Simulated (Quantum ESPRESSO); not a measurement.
Run report: InSe, band-structure run (part 1 of 3)

System: InSe (R3m, 4 atoms in the cell).
Method: Kohn-Sham DFT of a periodic cell, r2SCAN, SG15 PBE 1.2, no spin polarisation (Quantum ESPRESSO 7.5).

The structure derives from an entry of the Crystallography Open Database.

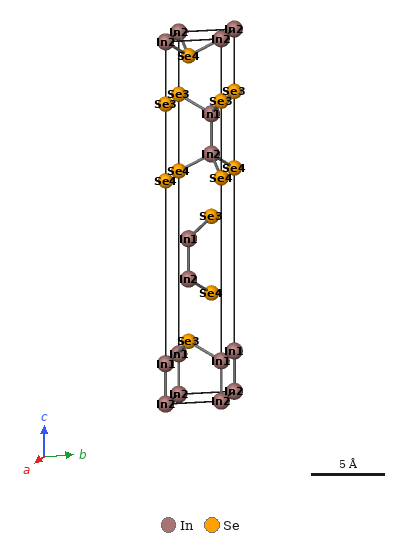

The input geometry (ball-and-stick view of the cell 3 times as large as that of the calculation, set on its symmetry axes, seen slightly off an axis; atoms are numbered from 1 in the order of the input). An atom can appear more than once, as a periodic image. Near neighbours in the periodic cell (some may lie outside the picture): In has 1 In at 2.82 Å and 3 Se at 2.63 to 2.64 Å; Se has 3 In at 2.63 to 2.64 Å.

The input:
```
&CONTROL
  calculation = 'scf'
  prefix = 'pwscf'
  outdir = './tmp'
  pseudo_dir = './pseudo'
  tprnfor = .true.
  tstress = .true.
  disk_io = 'low'
/
&SYSTEM
  ibrav = 0
  celldm(1) = 8
  nat = 4
  ntyp = 2
  ecutwfc = 70
  nbnd = 27
  input_dft = 'r2scan'
  occupations = 'smearing'
  smearing = 'fd'
  degauss = 0.00367493
  nosym = .true.
/
&ELECTRONS
  conv_thr = 1d-08
  electron_maxstep = 120
  mixing_beta = 0.5
/
ATOMIC_SPECIES
In   114.8180 In_ONCV_PBE-1.2.upf
Se    78.9710 Se_ONCV_PBE-1.2.upf
CELL_PARAMETERS alat
  0.4724315311564   0.2727584716917   1.9936610614802
 -0.4724315311564   0.2727584716917   1.9936610614802
  0.0000000000000  -0.5455169433835   1.9936610614802
ATOMIC_POSITIONS crystal
In     0.8886000000    0.8886000000    0.8886000000
In     0.0000000000    0.0000000000    0.0000000000
Se     0.1719000000    0.1719000000    0.1719000000
Se     0.3835000000    0.3835000000    0.3835000000
K_POINTS automatic
5 5 5 0 0 0
```

File bands.in:
```
&CONTROL
  calculation = 'bands'
  prefix = 'pwscf'
  outdir = './tmp'
  pseudo_dir = './pseudo'
  disk_io = 'low'
  verbosity = 'high'
/
&SYSTEM
  ibrav = 0
  celldm(1) = 8
  nat = 4
  ntyp = 2
  ecutwfc = 70
  nbnd = 27
  input_dft = 'r2scan'
  occupations = 'smearing'
  smearing = 'fd'
  degauss = 0.00367493
  nosym = .true.
/
&ELECTRONS
  conv_thr = 1d-08
  electron_maxstep = 120
  mixing_beta = 0.5
  diago_full_acc = .true.
  startingwfc = 'random'
/
ATOMIC_SPECIES
In   114.8180 In_ONCV_PBE-1.2.upf
Se    78.9710 Se_ONCV_PBE-1.2.upf
CELL_PARAMETERS alat
  0.4724315311564   0.2727584716917   1.9936610614802
 -0.4724315311564   0.2727584716917   1.9936610614802
  0.0000000000000  -0.5455169433835   1.9936610614802
ATOMIC_POSITIONS crystal
In     0.8886000000    0.8886000000    0.8886000000
In     0.0000000000    0.0000000000    0.0000000000
Se     0.1719000000    0.1719000000    0.1719000000
Se     0.3835000000    0.3835000000    0.3835000000
K_POINTS crystal
60
 0.0000000000  0.0000000000  0.0000000000 1
 0.0555555556  0.0000000000  0.0000000000 1
 0.1111111111  0.0000000000  0.0000000000 1
 0.1666666667  0.0000000000  0.0000000000 1
 0.2222222222  0.0000000000  0.0000000000 1
 0.2777777778  0.0000000000  0.0000000000 1
 0.3333333333  0.0000000000  0.0000000000 1
 0.3888888889  0.0000000000  0.0000000000 1
 0.4444444444  0.0000000000  0.0000000000 1
 0.5000000000  0.0000000000  0.0000000000 1
 0.5000000000  0.0358290345 -0.0358290345 1
 0.5000000000  0.0716580690 -0.0716580690 1
 0.5000000000  0.1074871035 -0.1074871035 1
 0.5000000000  0.1433161380 -0.1433161380 1
 0.5000000000  0.1791451724 -0.1791451724 1
 0.8208548276  0.5000000000  0.1791451724 1
 0.7887693448  0.5000000000  0.2112306552 1
 0.7566838620  0.5000000000  0.2433161380 1
 0.7245983793  0.5000000000  0.2754016207 1
 0.6925128965  0.5000000000  0.3074871035 1
 0.6604274138  0.5000000000  0.3395725862 1
 0.6283419310  0.5000000000  0.3716580690 1
 0.5962564483  0.5000000000  0.4037435517 1
 0.5641709655  0.5000000000  0.4358290345 1
 0.5320854828  0.5000000000  0.4679145172 1
 0.5000000000  0.5000000000  0.5000000000 1
 0.3333333333  0.3333333333  0.3333333333 1
 0.1666666667  0.1666666667  0.1666666667 1
 0.0000000000  0.0000000000  0.0000000000 1
 0.0308702351  0.0000000000 -0.0308702351 1
 0.0617404702  0.0000000000 -0.0617404702 1
 0.0926107053  0.0000000000 -0.0926107053 1
 0.1234809404  0.0000000000 -0.1234809404 1
 0.1543511756  0.0000000000 -0.1543511756 1
 0.1852214107  0.0000000000 -0.1852214107 1
 0.2160916458  0.0000000000 -0.2160916458 1
 0.2469618809  0.0000000000 -0.2469618809 1
 0.2778321160  0.0000000000 -0.2778321160 1
 0.3087023511  0.0000000000 -0.3087023511 1
 0.3395725862  0.0000000000 -0.3395725862 1
 0.6604274138  0.3395725862  0.0000000000 1
 0.6283419310  0.3716580690  0.0000000000 1
 0.5962564483  0.4037435517  0.0000000000 1
 0.5641709655  0.4358290345  0.0000000000 1
 0.5320854828  0.4679145172  0.0000000000 1
 0.5000000000  0.5000000000  0.0000000000 1
 0.6604274138  0.6604274138  0.1791451724 1
 0.6443846724  0.6443846724  0.2112306552 1
 0.6283419310  0.6283419310  0.2433161380 1
 0.6122991896  0.6122991896  0.2754016207 1
 0.5962564483  0.5962564483  0.3074871035 1
 0.5802137069  0.5802137069  0.3395725862 1
 0.5641709655  0.5641709655  0.3716580690 1
 0.5481282241  0.5481282241  0.4037435517 1
 0.5320854828  0.5320854828  0.4358290345 1
 0.5160427414  0.5160427414  0.4679145172 1
 0.5000000000  0.5000000000  0.5000000000 1
 0.5000000000  0.0000000000  0.0000000000 1
 0.6604274138  0.1697862931  0.1697862931 1
 0.8208548276  0.3395725862  0.3395725862 1
```

Machine: 2 threads of AMD EPYC (Zen 5), 32 GiB of memory available, shared host.

Run as:
```bash
OMP_NUM_THREADS=1 mpirun -n 2 pw.x -nk 2 -in pw.in > pw.out
OMP_NUM_THREADS=1 mpirun -n 2 pw.x -nk 2 -in bands.in > bands.out
```

What the program printed:
```
This program is part of the open-source Quantum ESPRESSO suite
     for quantum simulation of materials; please cite
         "P. Giannozzi et al., J. Phys.:Condens. Matter 21 395502 (2009);
         "P. Giannozzi et al., J. Phys.:Condens. Matter 29 465901 (2017);
         "P. Giannozzi et al., J. Chem. Phys. 152 154105 (2020);
          URL
     in publications or presentations arising from this work. More details at

     IMPORTANT: XC functional enforced from input :
     Exchange-correlation= R2SCAN
                           (   0   0   0   0   0 497 498)
     Any further DFT definition will be discarded
     Please, verify this is what you really want

     K-points division:     npool     =       2
     Subspace diagonalization in iterative solution of the eigenvalue problem:
     a serial algorithm will be used

     G-vector sticks info
     --------------------
     sticks:   dense  smooth     PW     G-vecs:    dense   smooth      PW
     Sum        2713    2713    801                62353    62353   10073

     Using Slab Decomposition

     bravais-lattice index     =            0
     lattice parameter (alat)  =       8.0000  a.u.
     unit-cell volume          =     789.2047 (a.u.)^3
     number of atoms/cell      =            4
     number of atomic types    =            2
     number of electrons       =        38.00
     number of Kohn-Sham states=           27
     kinetic-energy cutoff     =      70.0000  Ry
     charge density cutoff     =     280.0000  Ry
     scf convergence threshold =      1.0E-08
     mixing beta               =       0.5000
     number of iterations used =            8  plain     mixing
     Exchange-correlation= R2SCAN
                           (   0   0   0   0   0 497 498)

     celldm(1)=   8.000000  celldm(2)=   0.000000  celldm(3)=   0.000000
     celldm(4)=   0.000000  celldm(5)=   0.000000  celldm(6)=   0.000000

     crystal axes: (cart. coord. in units of alat)
               a(1) = (   0.472432   0.272758   1.993661 )
               a(2) = (  -0.472432   0.272758   1.993661 )
               a(3) = (   0.000000  -0.545517   1.993661 )

     reciprocal axes: (cart. coord. in units 2 pi/alat)
               b(1) = (  1.058354  0.611041  0.167197 )
               b(2) = ( -1.058354  0.611041  0.167197 )
               b(3) = ( -0.000000 -1.222082  0.167197 )

     PseudoPot. # 1 for In read from file:
     In_ONCV_PBE-1.2.upf
     Pseudo is Norm-conserving, Zval = 13.0
     Generated using ONCVPSP code by D. R. Hamann
     Using radial grid of  602 points,  6 beta functions with:
                l(1) =   0
                l(2) =   0
                l(3) =   1
                l(4) =   1
                l(5) =   2
                l(6) =   2

     PseudoPot. # 2 for Se read from file:
     Se_ONCV_PBE-1.2.upf
     Pseudo is Norm-conserving, Zval =  6.0
     Generated using ONCVPSP code by D. R. Hamann
     Using radial grid of  602 points,  6 beta functions with:
                l(1) =   0
                l(2) =   0
                l(3) =   1
                l(4) =   1
                l(5) =   2
                l(6) =   2

     atomic species   valence    mass     pseudopotential
     In               13.00   114.81800     In( 1.00)
     Se                6.00    78.97100     Se( 1.00)

     No symmetry found

   Cartesian axes

     site n.     atom                  positions (alat units)
         1        In     tau(   1) = (  -0.0000000  -0.0000000   5.3147017  )
         2        In     tau(   2) = (   0.0000000   0.0000000   0.0000000  )
         3        Se     tau(   3) = (   0.0000000  -0.0000000   1.0281310  )
         4        Se     tau(   4) = (   0.0000000  -0.0000000   2.2937071  )

     number of k points=    63  Fermi-Dirac smearing, width (Ry)=  0.0037
                       cart. coord. in units 2pi/alat
        k(    1) = (   0.0000000   0.0000000   0.0000000), wk =   0.0160000
        k(    2) = (  -0.0000000  -0.2444165   0.0334393), wk =   0.0320000
        k(    3) = (  -0.0000000  -0.4888330   0.0668786), wk =   0.0320000
        k(    4) = (  -0.2116709   0.1222082   0.0334393), wk =   0.0320000
        k(    5) = (  -0.2116709  -0.1222082   0.0668786), wk =   0.0320000
        k(    6) = (  -0.2116709  -0.3666247   0.1003180), wk =   0.0320000
        k(    7) = (  -0.2116709   0.6110412  -0.0334393), wk =   0.0320000
        k(    8) = (  -0.2116709   0.3666247   0.0000000), wk =   0.0320000
        k(    9) = (  -0.4233418   0.2444165   0.0668786), wk =   0.0320000
        k(   10) = (  -0.4233418   0.0000000   0.1003180), wk =   0.0320000
        k(   11) = (  -0.4233418  -0.2444165   0.1337573), wk =   0.0320000
        k(   12) = (  -0.4233418   0.7332495   0.0000000), wk =   0.0320000
        k(   13) = (  -0.4233418   0.4888330   0.0334393), wk =   0.0320000
        k(   14) = (   0.2116709   0.1222082   0.0334393), wk =   0.0320000
        k(   15) = (   0.2116709  -0.1222082   0.0668786), wk =   0.0320000
        k(   16) = (   0.2116709  -0.3666247   0.1003180), wk =   0.0320000
        k(   17) = (   0.2116709   0.6110412  -0.0334393), wk =   0.0320000
        k(   18) = (   0.2116709   0.3666247   0.0000000), wk =   0.0320000
        k(   19) = (   0.0000000   0.2444165   0.0668786), wk =   0.0320000
        k(   20) = (   0.0000000   0.0000000   0.1003180), wk =   0.0320000
        k(   21) = (   0.0000000  -0.2444165   0.1337573), wk =   0.0320000
        k(   22) = (   0.0000000   0.7332495   0.0000000), wk =   0.0320000
        k(   23) = (   0.0000000   0.4888330   0.0334393), wk =   0.0320000
        k(   24) = (  -0.2116709   0.3666247   0.1003180), wk =   0.0320000
        k(   25) = (  -0.2116709   0.1222082   0.1337573), wk =   0.0320000
        k(   26) = (  -0.2116709  -0.1222082   0.1671966), wk =   0.0320000
        k(   27) = (  -0.2116709   0.8554577   0.0334393), wk =   0.0320000
        k(   28) = (  -0.2116709   0.6110412   0.0668786), wk =   0.0320000
        k(   29) = (   0.6350127  -0.1222082  -0.0334393), wk =   0.0320000
        k(   30) = (   0.6350127  -0.3666247  -0.0000000), wk =   0.0320000
        k(   31) = (   0.6350127  -0.6110412   0.0334393), wk =   0.0320000
        k(   32) = (   0.6350127   0.3666247  -0.1003180), wk =   0.0320000
        k(   33) = (   0.6350127   0.1222082  -0.0668786), wk =   0.0320000
        k(   34) = (   0.4233418   0.0000000   0.0000000), wk =   0.0320000
        k(   35) = (   0.4233418  -0.2444165   0.0334393), wk =   0.0320000
        k(   36) = (   0.4233418  -0.4888330   0.0668786), wk =   0.0320000
        k(   37) = (   0.4233418   0.4888330  -0.0668786), wk =   0.0320000
        k(   38) = (   0.4233418   0.2444165  -0.0334393), wk =   0.0320000
        k(   39) = (   0.4233418   0.2444165   0.0668786), wk =   0.0320000
        k(   40) = (   0.4233418   0.0000000   0.1003180), wk =   0.0320000
        k(   41) = (   0.4233418  -0.2444165   0.1337573), wk =   0.0320000
        k(   42) = (   0.4233418   0.7332495   0.0000000), wk =   0.0320000
        k(   43) = (   0.4233418   0.4888330   0.0334393), wk =   0.0320000
        k(   44) = (   0.2116709   0.3666247   0.1003180), wk =   0.0320000
        k(   45) = (   0.2116709   0.1222082   0.1337573), wk =   0.0320000
        k(   46) = (   0.2116709  -0.1222082   0.1671966), wk =   0.0320000
        k(   47) = (   0.2116709   0.8554577   0.0334393), wk =   0.0320000
        k(   48) = (   0.2116709   0.6110412   0.0668786), wk =   0.0320000
        k(   49) = (   0.0000000   0.4888330   0.1337573), wk =   0.0320000
        k(   50) = (   0.0000000   0.2444165   0.1671966), wk =   0.0320000
        k(   51) = (   0.0000000   0.0000000   0.2006359), wk =   0.0320000
        k(   52) = (   0.0000000   0.9776659   0.0668786), wk =   0.0320000
        k(   53) = (   0.0000000   0.7332495   0.1003180), wk =   0.0320000
        k(   54) = (   0.8466835  -0.0000000   0.0000000), wk =   0.0320000
        k(   55) = (   0.8466835  -0.2444165   0.0334393), wk =   0.0320000
        k(   56) = (   0.8466835  -0.4888330   0.0668786), wk =   0.0320000
        k(   57) = (   0.8466835   0.4888330  -0.0668786), wk =   0.0320000
        k(   58) = (   0.8466835   0.2444165  -0.0334393), wk =   0.0320000
        k(   59) = (   0.6350127   0.1222082   0.0334393), wk =   0.0320000
        k(   60) = (   0.6350127  -0.1222082   0.0668786), wk =   0.0320000
        k(   61) = (   0.6350127  -0.3666247   0.1003180), wk =   0.0320000
        k(   62) = (   0.6350127   0.6110412  -0.0334393), wk =   0.0320000
        k(   63) = (   0.6350127   0.3666247   0.0000000), wk =   0.0320000

     Dense  grid:    62353 G-vectors     FFT dimensions: (  90,  90,  90)

     WARNING: libxc functional with ID  497 depends
      on external parameters: check the user_guide of
      QE if you need to modify them or to check their
      default values.

     WARNING: libxc functional with ID  498 depends
      on external parameters: check the user_guide of
      QE if you need to modify them or to check their
      default values.

     Initial potential from superposition of free atoms

     starting charge      37.7550, renormalised to      38.0000
     Starting wfcs are random

     Self-consistent Calculation

     iteration #  1     ecut=    70.00 Ry     beta= 0.50
     Davidson diagonalization with overlap
     ethr =  1.00E-02,  avg # of iterations = 10.9

     total energy              =    -245.26482911 Ry
     estimated scf accuracy    <      36.49380763 Ry

     iteration #  2     ecut=    70.00 Ry     beta= 0.50
     Davidson diagonalization with overlap
     ethr =  1.00E-02,  avg # of iterations =  1.0

     total energy              =    -245.46375266 Ry
     estimated scf accuracy    <      12.65133531 Ry

     iteration #  3     ecut=    70.00 Ry     beta= 0.50
     Davidson diagonalization with overlap
     ethr =  1.00E-02,  avg # of iterations =  1.8

     total energy              =    -245.22182194 Ry
     estimated scf accuracy    <       2.31375432 Ry

     iteration #  4     ecut=    70.00 Ry     beta= 0.50
     Davidson diagonalization with overlap
     ethr =  6.09E-03,  avg # of iterations =  1.9

     total energy              =    -245.56931714 Ry
     estimated scf accuracy    <       0.07179332 Ry

     iteration #  5     ecut=    70.00 Ry     beta= 0.50
     Davidson diagonalization with overlap
     ethr =  1.89E-04,  avg # of iterations =  4.7

     total energy              =    -245.57293645 Ry
     estimated scf accuracy    <       0.00082796 Ry

     iteration #  6     ecut=    70.00 Ry     beta= 0.50
     Davidson diagonalization with overlap
     ethr =  2.18E-06,  avg # of iterations =  6.7

     total energy              =    -245.57316024 Ry
     estimated scf accuracy    <       0.00032733 Ry

     iteration #  7     ecut=    70.00 Ry     beta= 0.50
     Davidson diagonalization with overlap
     ethr =  8.61E-07,  avg # of iterations =  1.0

     total energy              =    -245.57316542 Ry
     estimated scf accuracy    <       0.00001364 Ry

     iteration #  8     ecut=    70.00 Ry     beta= 0.50
     Davidson diagonalization with overlap
     ethr =  3.59E-08,  avg # of iterations =  2.8

     total energy              =    -245.57316773 Ry
     estimated scf accuracy    <       0.00000185 Ry

     iteration #  9     ecut=    70.00 Ry     beta= 0.50
     Davidson diagonalization with overlap
     ethr =  4.87E-09,  avg # of iterations =  2.0

     total energy              =    -245.57316798 Ry
     estimated scf accuracy    <       0.00000033 Ry

     iteration # 10     ecut=    70.00 Ry     beta= 0.50
     Davidson diagonalization with overlap
     ethr =  8.61E-10,  avg # of iterations =  2.0

     total energy              =    -245.57316801 Ry
     estimated scf accuracy    <       0.00000004 Ry

     iteration # 11     ecut=    70.00 Ry     beta= 0.50
     Davidson diagonalization with overlap
     ethr =  1.12E-10,  avg # of iterations =  2.6

     total energy              =    -245.57316801 Ry
     estimated scf accuracy    <       0.00000002 Ry

     iteration # 12     ecut=    70.00 Ry     beta= 0.50
     Davidson diagonalization with overlap
     ethr =  5.83E-11,  avg # of iterations =  1.0

     End of self-consistent calculation

          k = 0.0000 0.0000 0.0000 (  7747 PWs)   bands (ev):

    -8.1269  -7.8972  -7.8972  -7.8064  -7.8064  -7.7753  -7.7753  -7.7645
    -7.5961  -7.5961  -7.5377  -7.0063   0.0058   2.9971   5.0604   5.2526
     5.2526   5.3407   5.3407   8.4423   8.9265  11.2054  11.2054  12.1543
    12.3889  12.3889  14.6046

          k =-0.0000-0.2444 0.0334 (  7772 PWs)   bands (ev):

    -8.2441  -8.1031  -8.0157  -7.8906  -7.7877  -7.7765  -7.7530  -7.6577
    -7.5988  -7.5183  -6.9995  -6.6280   0.2459   2.2687   3.4606   4.5861
     4.8042   4.9381   5.5314   8.8442   9.3304  10.8221  11.2950  11.5329
    13.1152  13.1216  13.8151

          k =-0.0000-0.4888 0.0669 (  7788 PWs)   bands (ev):

    -8.4018  -8.2943  -8.0123  -7.8893  -7.8069  -7.7298  -7.7062  -7.6684
    -7.6003  -7.4444  -6.2167  -5.9845   0.0139   0.9265   2.7408   4.2514
     4.3036   4.3548   5.0269   8.1493   8.6716  10.5951  10.9872  11.6973
    13.3816  13.6531  14.1840

          k =-0.2117 0.1222 0.0334 (  7772 PWs)   bands (ev):

    -8.2441  -8.1031  -8.0157  -7.8906  -7.7877  -7.7765  -7.7530  -7.6577
    -7.5988  -7.5183  -6.9995  -6.6280   0.2459   2.2687   3.4606   4.5861
     4.8042   4.9381   5.5314   8.8442   9.3304  10.8221  11.2950  11.5329
    13.1152  13.1216  13.8151

          k =-0.2117-0.1222 0.0669 (  7779 PWs)   bands (ev):

    -8.2405  -8.1088  -8.0143  -7.8908  -7.7877  -7.7764  -7.7530  -7.6585
    -7.5987  -7.5182  -6.9865  -6.6412   0.2780   2.2101   3.4810   4.4938
     4.7335   5.0161   5.6926   8.6677   9.3645  10.8437  11.4589  11.4995
    13.0506  13.1094  13.9029

          k =-0.2117-0.3666 0.1003 (  7815 PWs)   bands (ev):

    -8.3628  -8.2663  -8.0146  -7.8988  -7.7904  -7.7470  -7.7305  -7.6564
    -7.6071  -7.4579  -6.3613  -6.1333   0.2680   1.3300   2.9222   3.6164
     3.8865   4.4115   5.4896   8.9223   9.3337  10.3511  11.5696  11.6270
    12.6533  13.5640  14.0498

          k =-0.2117 0.6110-0.0334 (  7825 PWs)   bands (ev):

    -8.4213  -8.3314  -8.0072  -7.9087  -7.7894  -7.7313  -7.7181  -7.6531
    -7.6136  -7.4332  -5.9281  -5.7817  -0.0460   0.7673   2.8624   3.1166
     3.5799   4.4018   4.9077   8.7655   9.0418  10.2898  11.2479  11.8080
    12.7181  14.1670  14.9150

          k =-0.2117 0.3666 0.0000 (  7808 PWs)   bands (ev):

    -8.3697  -8.2579  -8.0153  -7.8987  -7.7904  -7.7471  -7.7306  -7.6557
    -7.6072  -7.4579  -6.3874  -6.1061   0.2977   1.2693   2.8066   3.7032
     3.7942   4.6929   5.4840   8.7693   9.3217  10.2074  11.4818  11.6960
    12.8732  13.4371  13.9823

          k =-0.4233 0.2444 0.0669 (  7788 PWs)   bands (ev):

    -8.4018  -8.2943  -8.0123  -7.8893  -7.8069  -7.7298  -7.7062  -7.6684
    -7.6003  -7.4444  -6.2167  -5.9845   0.0139   0.9265   2.7408   4.2514
     4.3036   4.3548   5.0269   8.1493   8.6716  10.5951  10.9872  11.6973
    13.3816  13.6531  14.1840

          k =-0.4233 0.0000 0.1003 (  7815 PWs)   bands (ev):

    -8.3628  -8.2663  -8.0146  -7.8988  -7.7904  -7.7470  -7.7305  -7.6564
    -7.6071  -7.4579  -6.3613  -6.1333   0.2680   1.3300   2.9222   3.6164
     3.8865   4.4115   5.4896   8.9223   9.3337  10.3511  11.5696  11.6270
    12.6533  13.5640  14.0498

          k =-0.4233-0.2444 0.1338 (  7814 PWs)   bands (ev):
```

Run time: the r2SCAN band structure behind this (4 atoms in its input) took 16 min (wall time) on 2 MPI ranks of AMD EPYC 9R45 (Zen 5). The machine was shared with other jobs, which can slow a run.
